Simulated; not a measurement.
**Single-point calculation of LuN**

System: LuN (Fm-3m, 2 atoms in the cell).
Method: DFT, r2SCAN, plane waves, PAW, no spin polarisation.

The structure derives from an entry of the Crystallography Open Database. The geometry comes from this level: r2SCAN (a point of a series of strains). It belongs to a series of runs on one base structure; here: hydrostatic strain +2.8%. Figures and captions count atoms from 1; the log counts them from 0 in places.

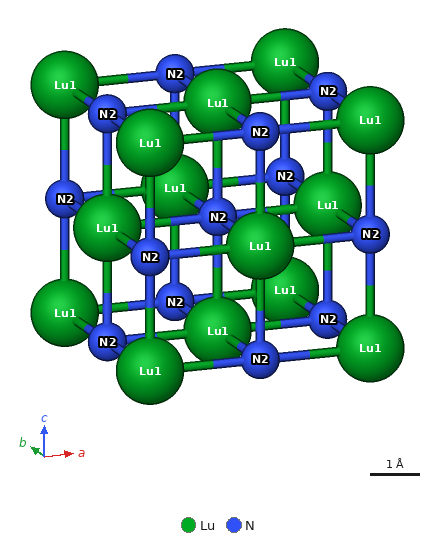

Figure 1. The input geometry (ball-and-stick view of the cell 4 times as large as that of the calculation, set on its symmetry axes, seen slightly off an axis; atoms are numbered from 1 in the order of the input). An atom can appear more than once, as a periodic image. Near neighbours in the periodic cell (some may lie outside the picture): Lu has 6 N at 2.43 Å; N has 6 Lu at 2.43 Å.

Input:
```yaml
crystal:
  lattice:
    - [0.0, 2.4347631185, 2.4347631185]
    - [2.4347631185, 0.0, 2.4347631185]
    - [2.4347631185, 2.4347631185, 0.0]
  atoms:
    - { symbol: Lu, position: [0.0, 0.0, 0.0] }
    - { symbol: "N", position: [0.5, 0.5, 0.5] }
kpoints:
  mp_grid: { grid: [10, 10, 10] }
  band_path:
    path:
      - [0.0, 0.0, 0.0]
      - [0.5, 0.0, 0.5]
      - [0.625, 0.25, 0.625]
      - [0.375, 0.375, 0.75]
      - [0.5, 0.5, 0.5]
      - [0.5, 0.25, 0.75]
      - [0.0, 0.5, 0.5]
    npoints: 1
hamiltonian:
  xc: r2scan
scf:
  occupations: { method: fermi_dirac, width: 0.02 }
  n_extra_bands: 4
output:
  forces: true
  stress: true
  eigenvalues: true
```

Run on 4 threads of Arm Neoverse N1, 54 GiB of memory available, shared host.

Launched with:
```bash
dft run input.yaml --threads 4 --pin off --max-ram 3686MiB --backend cpu --events-out ev --progress --plain --runs-dir out
```

Output:
```
scf.n_extra_bands = 4 over 15 filled bands (N_el = 30.0): the run solves 19 bands
Engine: dft, aarch64-unknown-linux-gnu
Pseudopotentials: kind: paw
Pseudopotential: Lu, paw, valence charge 25, recommended cutoff 500 eV (meta_gga), Lu.paw
Pseudopotential: N, paw, valence charge 5, recommended cutoff 500 eV (meta_gga), N.paw
Functional definition: r2SCAN
  parameter k0 = 0.174
  parameter k1 = 0.065
  parameter a1 = 4.9479
  exchange = r2scan_x(k0 = k0, k1 = k1, a1 = a1)
  correlation = r2scan_c
Crystal: 2 atoms, lattice volume = 28.867 Å³
Basis set: ecut = 500 eV, 725 PW (Γ), exchange–correlation on 108×108×108 points (64 copies of the dense FFT grid, shifted against one another)
Bands: 19, of which v1, the nominal top of the filled ones, is band 15 counted from 1 (14 counted from 0)
Symmetry: 48 space group operations
Space group: Fm-3m (ITA 225), of the structure as read, at distance tolerance 3.1e-5 Å
k-points: 47 of 1000
Non-local potential: Lu, projectors of the file, l = 0: 3, l = 1: 2, l = 2: 2, l = 3: 3
Non-local potential: N, projectors of the file, l = 0: 2, l = 1: 2, l = 2: 1
PAW form: soft (Blöchl's): semilocal exchange-correlation on the pseudo side does not see the compensation charge
PAW frozen core: Lu, regenerated for the run's functional (the file was generated under x = pbe(κ = 0.804, μ = 0.2195149727645171), c = pbe(β = 0.06672455060314922))
PAW frozen core: N, regenerated for the run's functional (the file was generated under x = pbe(κ = 0.804, μ = 0.2195149727645171), c = pbe(β = 0.06672455060314922))
PAW one-centre angular grid: Lu, 974 points (default); XC on 160 Gauss nodes
PAW one-centre angular grid: N, 302 points (default); XC on 160 Gauss nodes
Initial density: superposition of atomic densities (neutral atoms: chi_scale 0, normalization atom), corrected by the library's trained network
Initial wavefunctions: pseudopotential atomic-orbital guess
Functional: x = r2scan, c = r2scan; τ floored in thin density (d = 2e-4 eV/Å³)
SCF iter   1: F=—  HF=-15132.554174 eV  |F-HF|=—  |Δ(HF+E_count)|=         —  Δρ=1.19e-2  dr2=3.29e-2  dr2_τ=8.46e-2  ethr=1.77e-3  ⟨swp⟩=5.2  Hψ=5113  notcnv=0
preconditioner: auto → none  [insulator: Δε(μ)=0.589 eV  Ē_g=15.165 eV  σ=0.020 eV  W_gap=1.00  n_scr=14 (ndim 8)  ℏωp=36.6 eV  f_vac=0.000  D(μ)=0.00/eV (n_scr^D=0)  ε∞_Penn≈6.8]
SCF iter   2: F=—  HF=-15132.584381 eV  |F-HF|=—  |Δ(HF+E_count)|=   3.02e-2  Δρ=9.71e-3  dr2=1.37e-2  dr2_τ=3.68e-3  ethr=1.10e-4  ⟨swp⟩=3.8  Hψ=3085  notcnv=0
SCF iter   3: F=—  HF=-15132.569709 eV  |F-HF|=—  |Δ(HF+E_count)|=   1.47e-2  Δρ=4.13e-3  dr2=1.64e-3  dr2_τ=2.17e-4  ethr=4.55e-5  ⟨swp⟩=3.0  Hψ=2108  notcnv=0
SCF iter   4: F=—  HF=-15132.569847 eV  |F-HF|=—  |Δ(HF+E_count)|=   1.38e-4  Δρ=1.42e-3  dr2=5.95e-4  dr2_τ=1.12e-4  ethr=5.46e-6  ⟨swp⟩=2.7  Hψ=1957  notcnv=0
SCF iter   5: F=—  HF=-15132.569779 eV  |F-HF|=—  |Δ(HF+E_count)|=   6.81e-5  Δρ=3.47e-4  dr2=4.86e-5  dr2_τ=3.46e-6  ethr=1.98e-6  ⟨swp⟩=2.0  Hψ=1373  notcnv=0
SCF iter   6: F=—  HF=-15132.569767 eV  |F-HF|=—  |Δ(HF+E_count)|=   1.15e-5  Δρ=1.12e-4  dr2=3.26e-6  dr2_τ=1.89e-7  ethr=1.62e-7  ⟨swp⟩=2.1  Hψ=1208  notcnv=0
SCF iter   7: F=-15132.569767 eV  HF=-15132.569767 eV  |F-HF|=3.15e-8  |Δ(HF+E_count)|=   2.12e-7  Δρ=2.03e-5  dr2=4.53e-8  dr2_τ=1.10e-8  ethr=3.33e-10  ⟨swp⟩=5.1  Hψ=5205  notcnv=0
SCF 1 converged in 7 iterations: F = -15132.569767 eV  dr2 = 4.53e-8
  greatest PAW one-centre occupation: 0.996 electrons in one spin orbital (limit 2), on the Lu atom at site 0 (counted from 0), in its partial waves of l = 0
NSCF: frozen V_eff on 7 k-points
SCF converged after 7 iterations
Free energy (F): -15132.569767 eV
Harris-Foulkes:  -15132.569767 eV  (|F-HF|=3.15e-8)
Internal energy: -15132.569767 eV  (E = F + TS)
E sigma→0 (E₀):  -15132.569767 eV
Entropy (-TS):   -0.000000 eV (-0.000 meV/atom)
Fermi energy:    15.528647 eV
--- Per-component energies (eV) ---
  E_band       = 97.245290
  E_kinetic    = 549.213127
  E_local      = -6347.187482  (includes V_loc(G=0)·N_el)
  E_nonlocal   = 613.313298
  E_hartree    = 2647.427693
  E_xc         = -275.624685
  E_vxc        = -378.492489  (∫ρ·V_xc dr)
  E_paw        = -7511.247683  (= ΣΔE_a)
  E_vpaw       = 344.778701  (= ΣTr[D̂ρ^β])
  E_aug_tail   = 0.000023  (compensation charges beyond the density's cutoff)
  E_vtau       = 20.757193  (kinetic-family band-sum trace: ∫τ·v_τ [+ j·A + Jᵃ·Aᵃ] dr)
  E_ewald      = -4809.112017
  E_core_change = 0.647958  (= ΣΔE_core)
  E_smearing   = -0.000000  (= −TS)
  E_closure    = 0.000000  (closes the sum)
  Σ components = -15132.569767   (vs F -15132.569767, Δ=0.00e0)
--- Forces (eV/Å), atoms counted from 1 ---
  atom   1  Lu    -0.00000000     0.00000000    -0.00000000
  atom   2  N      0.00000000    -0.00000000    -0.00000000
  max |Σ_I F_I| component: 6.05e-30 eV/Å
--- Stress (GPa, compression-positive) ---
      -13.033990       0.000000      -0.000000
       -0.000000     -13.033990      -0.000000
       -0.000000       0.000000     -13.033990
  P = ⅓ Tr σ = -13.0340 GPa (-130.340 kbar)
--- Band table (eV; the first three rows and the last of 47) ---
  k-point 0: bands = ["-41.0997", "-10.9351", "-10.9351", "-10.9351", "0.8022", "11.5611", "11.5611", "11.5611", "11.7192", "11.8619", "11.8619", "11.8619", "15.2840", "15.2840", "15.2840", "18.7364", "18.8502", "18.8502", "18.8502"]
  k-point 1: bands = ["-41.0964", "-11.0019", "-10.9404", "-10.9404", "0.9552", "11.5321", "11.5727", "11.5727", "11.7246", "11.8525", "11.8525", "11.8622", "14.5592", "14.9325", "14.9325", "18.8667", "19.1172", "19.1172", "19.5117"]
  k-point 2: bands = ["-41.0879", "-11.1714", "-10.9543", "-10.9543", "1.3626", "11.4256", "11.6098", "11.6098", "11.7393", "11.8296", "11.8296", "11.8631", "13.2875", "14.1980", "14.1980", "19.0833", "19.8212", "19.8212", "20.9174"]
  k-point 46: bands = ["-41.0544", "-11.3440", "-11.2470", "-11.1645", "1.9342", "11.5513", "11.7030", "11.7586", "11.8089", "11.8131", "11.8237", "11.8508", "12.9195", "13.0096", "13.2621", "18.7502", "20.8680", "23.1957", "23.9541"]
```

File bands.tsv:
```
# k_distance	band_0	band_1	band_2	band_3	band_4	band_5	band_6	band_7	band_8	band_9	band_10	band_11	band_12	band_13	band_14	band_15	band_16	band_17	band_18
# fermi_ev = 15.528647
# lock_threshold_ev = 1e-6
# [0, 0, 0] at k_distance = 0.000000
# [0.5, 0, 0.5] at k_distance = 1.290307
# [0.625, 0.25, 0.625] at k_distance = 1.746500
# [0.375, 0.375, 0.75] at k_distance = 2.536648
# [0.5, 0.5, 0.5] at k_distance = 3.326797
# [0.5, 0.25, 0.75] at k_distance = 4.239182
# [0, 0.5, 0.5] at k_distance = 5.681790
# levels_relative_to = fermi_ev
# free_energy_ev = -15132.569767
# largest_residual_norms_ev = 4.515e-3 2.425e-3 1.213e-3 3.280e-3 2.201e-3 8.111e-4 7.111e-4 1.175e-3 1.037e-3 6.085e-4 9.884e-4 1.024e-3 2.391e-3 2.661e-3 3.252e-3 4.259e-3 6.977e-3 3.332e-3 3.487e-3
0.000000	-56.628306	-26.463730	-26.463730	-26.463730	-14.726398	-3.967577	-3.967577	-3.967577	-3.809444	-3.666763	-3.666763	-3.666763	-0.244685	-0.244685	-0.244685	3.207769	3.321572	3.321572	3.321572
1.290307	-56.583182	-26.979710	-26.665587	-26.665587	-13.926122	-3.897865	-3.897865	-3.748832	-3.713512	-3.708566	-3.708566	-3.704766	-2.728443	-0.950273	-0.950273	0.244685	7.240217	7.273291	8.411818
1.746500	-56.584049	-26.891533	-26.816548	-26.614091	-13.582742	-3.973002	-3.844857	-3.745674	-3.730944	-3.706640	-3.699832	-3.694794	-2.900426	-2.673548	-1.833693	2.595095	6.647977	7.518528	8.108201
2.536648	-56.584049	-26.891533	-26.816548	-26.614091	-13.582742	-3.973002	-3.844857	-3.745674	-3.730944	-3.706640	-3.699832	-3.694794	-2.900426	-2.673548	-1.833693	2.595095	6.647977	7.518528	8.108201
3.326797	-56.594277	-27.112629	-26.519071	-26.519071	-13.009399	-5.206126	-3.759470	-3.757743	-3.757743	-3.684470	-3.684470	-3.664247	-3.663151	-2.807833	-2.807833	5.955417	6.593276	6.766593	6.766593
4.239182	-56.583080	-26.824302	-26.824302	-26.696050	-13.557130	-3.992423	-3.795376	-3.795376	-3.718219	-3.718219	-3.704975	-3.671912	-2.654311	-2.474285	-2.474285	4.270326	4.270326	7.735496	8.426873
5.681790	-56.583182	-26.979710	-26.665587	-26.665587	-13.926122	-3.897865	-3.897865	-3.748832	-3.713512	-3.708566	-3.708566	-3.704766	-2.728443	-0.950273	-0.950273	0.244685	7.240217	7.273291	8.411818
```

Results in brief:

| quantity | value |
| --- | --- |
| outcome | converged |
| space group (tolerance 0.01 Å) | Fm-3m (225) |
| electrons treated | 30 |
| free energy | −15132.5698 eV |
| Fermi energy | 15.529 eV |
| band gap | 0.49 eV |
| pressure | −13.03 GPa |
| largest force (length of the vector) | under 0.001 eV/Å |
| wall time | 3.3 s (CPU time 11 s) |
| peak memory | 0.4 GiB |

The cell is under a tension of 13.0 GPa at this level, so it is not at its equilibrium volume.
